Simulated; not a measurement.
A periodic structure is given below.

```cif
data_structure
_symmetry_space_group_name_H-M 'P 1'
_symmetry_Int_Tables_number 1
_cell_length_a 3.2636
_cell_length_b 3.2636
_cell_length_c 28.2591
_cell_angle_alpha 90.000
_cell_angle_beta 90.000
_cell_angle_gamma 90.000
_cell_volume 300.99
loop_
_atom_site_label
_atom_site_type_symbol
_atom_site_fract_x
_atom_site_fract_y
_atom_site_fract_z
_atom_site_occupancy
Ti1 Ti 0.50000 0.50000 0.33006 1
Au1 Au 0.00000 0.00000 0.38781 1
Ti2 Ti 0.50000 0.50000 0.44555 1
Au2 Au 0.00000 0.00000 0.50374 1
Ti3 Ti 0.50000 0.50000 0.56230 1
Au3 Au 0.00000 0.00000 0.61593 1
C1 C 0.50000 0.50000 0.63110 1
H1 H 0.50000 0.50000 0.66994 1
```

Q: What does this file describe?

A: Formula: Ti3HAu3C. It has 8 atoms to the cell (3 Ti, 1 H, 3 Au, 1 C). C is coordinated by four Au, one Ti and one H in a distorted octahedral arrangement (2.35 Å to Au, 1.94 Å to Ti, 1.10 Å to H). H bonds to one C at 1.10 Å. Ti takes three kinds of site: 1b with four Au at 2.83 Å; 1b with eight Au in a cubic arrangement at 2.83 Å; 1b with eight Au and one C (2.76 to 2.84 Å to Au, 1.94 Å to C). Au takes three kinds of site: 1a with eight Ti in a cubic arrangement at 2.83 Å; 1a with eight Ti in a cubic arrangement at 2.83 to 2.84 Å; 1a with four Ti and four C (2.76 Å to Ti, 2.35 Å to C). Some metal-metal contacts may not be counted. The contacts within bonding distance build Ti3HAu3C layers parallel to (001).

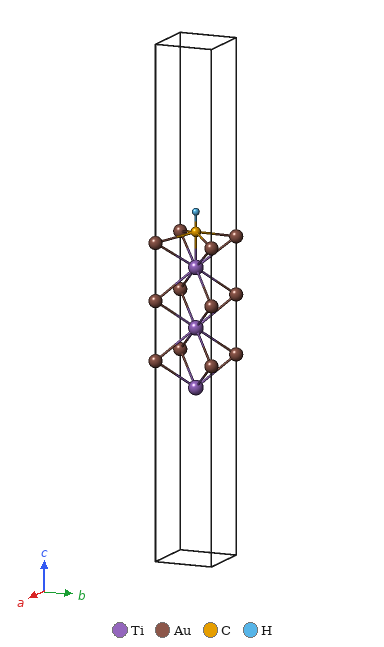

A ball-and-stick rendering, viewed slightly off an axis. One simulation cell is outlined, and atoms on its boundary appear in each equivalent place.

It goes back to a structure based on an entry of the Crystallography Open Database, from which, or from its relaxed cell, a slab was cut and an adsorbate added. The atoms were relaxed in a fixed cell with DFT PBE, scalar-relativistic, plane waves, PAW, but for three held in place.

Time and hardware: the PBE relaxation behind this (8 atoms in its input) took 2.5 min (wall time) on one thread (processor not recorded). The program was a development build.
